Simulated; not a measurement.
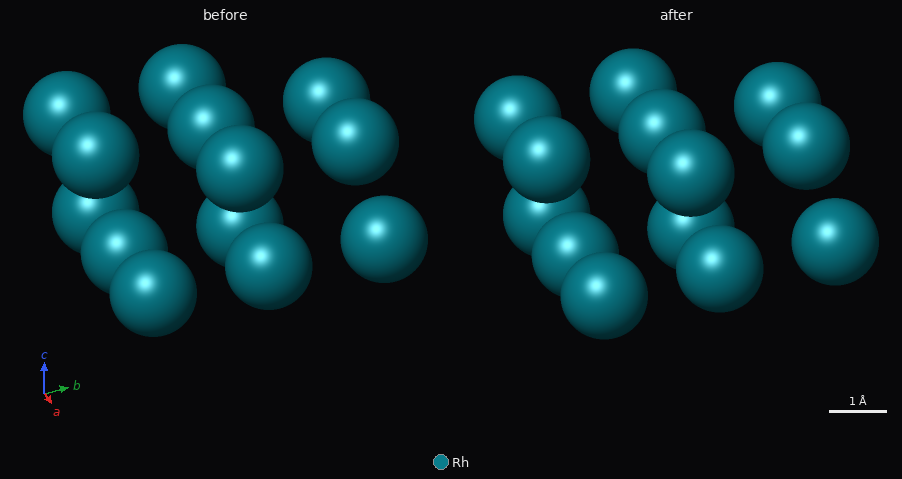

The structure of a slab of composition Rh (cut from the Fm-3m phase) before (left) and after (right) a constrained relaxation, at one scale.

Style: spheres-only. Shown: the atoms within 4.2 Å of the atom that moves most (axes of the 1 × 3 repeat of the cell, outlined in the plane, without the vacuum), slightly off an axis.

Case: flat (1 1 1) slab. 12 atoms are held fixed.

Computed with DFT PBE, scalar-relativistic, plane waves, PAW.

Input
```yaml
crystal:
  lattice:
    - [16.2492207382, 0.0, 0.0]
    - [-1.3541017282, 2.3453729918, 0.0]
    - [0.0, 0.0, 20.8449554503]
  atoms:
    - { symbol: Rh, position: [0.0, 0.0, 0.0719598564] }
    - { symbol: Rh, position: [0.0555555556, 0.6666666667, 0.1780401436] }
    - { symbol: Rh, position: [0.1111111111, 0.3333333333, 0.2841204309] }
    - { symbol: Rh, position: [0.1666666667, 0.0, 0.0719598564] }
    - { symbol: Rh, position: [0.2222222222, 0.6666666667, 0.1780401436] }
    - { symbol: Rh, position: [0.2777777778, 0.3333333333, 0.2841204309] }
    - { symbol: Rh, position: [0.3333333333, 0.0, 0.0719598564] }
    - { symbol: Rh, position: [0.3888888889, 0.6666666667, 0.1780401436] }
    - { symbol: Rh, position: [0.4444444444, 0.3333333333, 0.2841204309] }
    - { symbol: Rh, position: [0.5, 0.0, 0.0719598564] }
    - { symbol: Rh, position: [0.5555555556, 0.6666666667, 0.1780401436] }
    - { symbol: Rh, position: [0.6111111111, 0.3333333333, 0.2841204309] }
    - { symbol: Rh, position: [0.6666666667, 0.0, 0.0719598564] }
    - { symbol: Rh, position: [0.7222222222, 0.6666666667, 0.1780401436] }
    - { symbol: Rh, position: [0.7777777778, 0.3333333333, 0.2841204309] }
    - { symbol: Rh, position: [0.8333333333, 0.0, 0.0719598564] }
    - { symbol: Rh, position: [0.8888888889, 0.6666666667, 0.1780401436] }
    - { symbol: Rh, position: [0.9444444444, 0.3333333333, 0.2841204309] }
    - { symbol: Rh, position: [0.0, 0.0, 0.3902007182] }
    - { symbol: Rh, position: [0.1666666667, 0.0, 0.3902007182] }
    - { symbol: Rh, position: [0.3333333333, 0.0, 0.3902007182] }
    - { symbol: Rh, position: [0.5, 0.0, 0.3902007182] }
    - { symbol: Rh, position: [0.6666666667, 0.0, 0.3902007182] }
    - { symbol: Rh, position: [0.8333333333, 0.0, 0.3902007182] }
basis:
  ecutwfc: 420
kpoints:
  mp_grid: { grid: [2, 12, 1] }
hamiltonian:
  xc: pbe
scf:
  occupations: { method: gaussian, width: 0.1 }
output:
  forces: true
  eigenvalues: true
  populations: true
relax:
  adjacent_minimum: "off"
  f_tol: 0.02
  max_steps: 45
  constraints: [{ sites: [0, 1, 3, 4, 6, 7, 9, 10, 12, 13, 15, 16] }]
efield:
  axis: 3
  dipole_correction: true
  ramp_width: 0.04
```

Launched with:
```bash
dft run input.yaml --threads 4 --pin off --max-ram 11264MiB --backend cpu --events-out ev --progress --plain --runs-dir out
```

What changed between the two?

Answer. The largest moves, 0.081 Å, are those of Rh19, Rh20, Rh21, Rh22, Rh23 and Rh24. Rh20 goes along the normal (−c). The cell stays as it was. Near-neighbour distances that change, for instance: Rh18–Rh19 2.708 → 2.680 Å. After 2 accepted moves (3 points after the start) the energy has fallen by 78.3 meV per cell of the calculation. The largest force component left free by the constraints goes from 0.29 to 0.014 eV/Å. 1 step only repeated the SCF at the same geometry. The run took 3.9 min on 4 threads of Arm Neoverse V2, on a shared host, peak memory 4.2 GiB.
